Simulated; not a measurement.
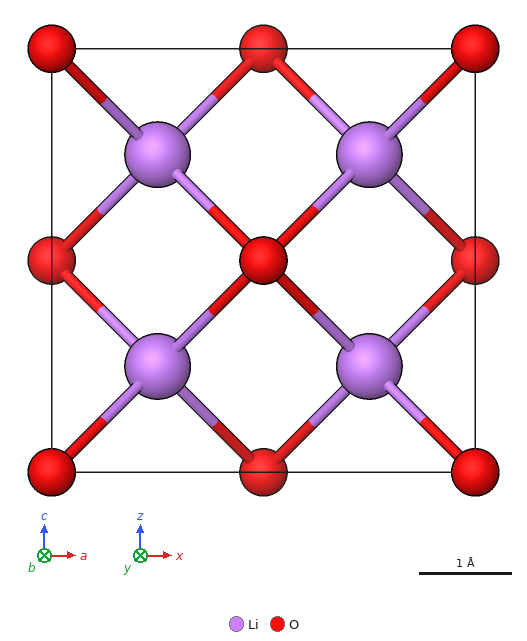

A scan of a crystal of Li$_{2}$O (Fm-3m): the ratio of the cell's length along z to its lengths across, counted as 1 for the reference, is changed at fixed volume (a tetragonal or Bain path), with the atoms kept at their fractional coordinates. x, y and z are the Cartesian axes of the input. The picture shows the reference cell. Style: ball-and-stick. Shown: the conventional cell (4 times the calculation's cell), along the b axis. Lengths and directions refer to the drawn axes.

Computed with DFT r2SCAN, scalar-relativistic, plane waves, PAW. Settings: plane-wave cutoff 500 eV; k-point mesh 10 × 10 × 10; occupations gaussian; smearing width 0.05 eV; no spin polarisation. Energies (free energies at the smearing named) are counted from the cell as listed in its source, which wasn't relaxed.

```
Li O
1.0
     0.00000    2.30950    2.30950
     2.30950    0.00000    2.30950
     2.30950    2.30950    0.00000
Li O
2 1
Direct
  0.25000 0.25000 0.25000
  0.75000 0.75000 0.75000
  0.00000 0.00000 0.00000
```

Q: Predict the energy profile (the relative ratio: 0.650, 0.707, 0.780, 0.850, 0.920, 0.960, 1.000, 1.050, 1.100, 1.200, 1.300, 1.414, 1.500).

A:
```csv
axial ratio over its reference value,E − E(ref) (meV/atom)
0.650,549
0.707,356
0.780,185
0.850,81
0.920,22
0.960,5
1.000,0
1.050,8
1.100,31
1.200,120
1.300,260
1.414,475
1.500,672
```

The lowest computed point lies at the relative ratio 1.00 (0 meV/atom). At the ends of the scan the energy is 549 meV/atom (0.65) and 672 meV/atom (1.50). The unrelaxed reference is under a pressure of −2.5 GPa. The distortion takes the space group from Fm-3m to I4/mmm. At the relative ratio 1.50 the cell of the drawing goes a 4.619 → 4.035 Å, b 4.619 → 4.035 Å, c 4.619 → 6.053 Å.

As a plot:

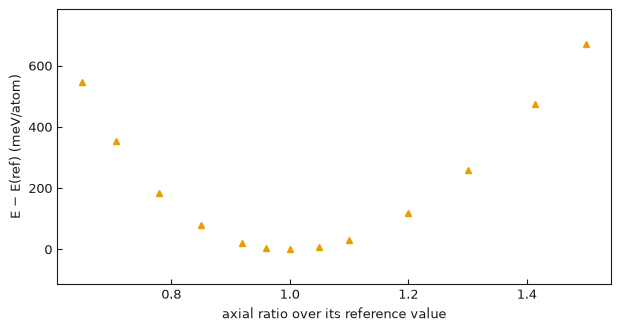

Run times: 13 of the runs behind this (r2SCAN single point; inputs of 3 atoms) took 2.2 to 4.3 s of wall time each (median 3.6 s), on one thread of Arm Neoverse V1. Launch command: `dft run input.yaml --threads 1 --pin off --max-ram 2560MiB --backend cpu --events-out ev --progress --plain --runs-dir out`. The hosts were shared, and the program was a development build.
